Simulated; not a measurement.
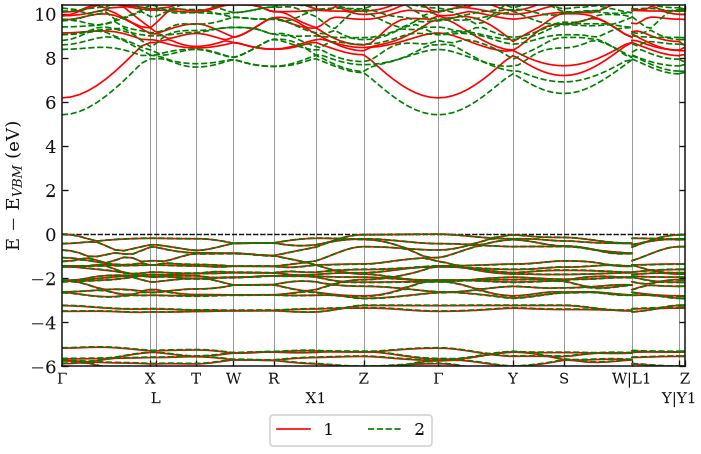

Band structures of SiO₂, space group Imma, 12 atoms in the primitive cell (a = 7.03 Å, b = 7.03 Å, c = 7.03 Å, α = 136.18°, β = 94.40°, γ = 101.64°), by two methods on the same cell. Each is counted from its own valence-band top.

Which curve is which? The methods: r2SCAN, LDA.

1 is r2SCAN; 2 is LDA. r2SCAN gives a gap of 6.19 eV along the path and LDA gives a gap of 5.42 eV along the path.

Settings. r2SCAN: built-in PAW, no spin polarisation, no spin-orbit coupling, 6×6×6 k mesh, 500 eV cutoff, Fermi-Dirac smearing of 0.05 eV. LDA: built-in PAW, no spin polarisation, no spin-orbit coupling, 6×6×6 k mesh, 420 eV cutoff, Fermi-Dirac smearing of 0.05 eV.

In reduced coordinates of the cell that was run, X is (0.325, −0.325, −0.325), L is (0.292, −0.359, −0.292), T is (0, −0.5, 0), W is (−0.25, −0.25, −0.25), R is (0, 0, −0.5), X1 is (−0.325, 0.325, −0.675), Z is (−0.5, 0.5, −0.5), Y is (−0.466, −0.466, 0.466), S is (−0.5, 0, 0), L1 is (−0.292, −0.641, 0.292) and Y1 is (−0.534, 0.466, −0.466). Bands are joined in order of energy. The PAW data sets were made with another functional. LDA, GGA and most meta-GGA functionals understate gaps. The usual form of SiO2 is α-quartz.

Wall time of the runs with 12 atoms in the input: LDA band structure, 35 s on 4 threads of Arm Neoverse V1; r2SCAN band structure, 40 s on 4 threads of Arm Neoverse V2. The times give a sense of scale, and aren't a controlled comparison. The hosts were shared with other jobs. The program was a development build.
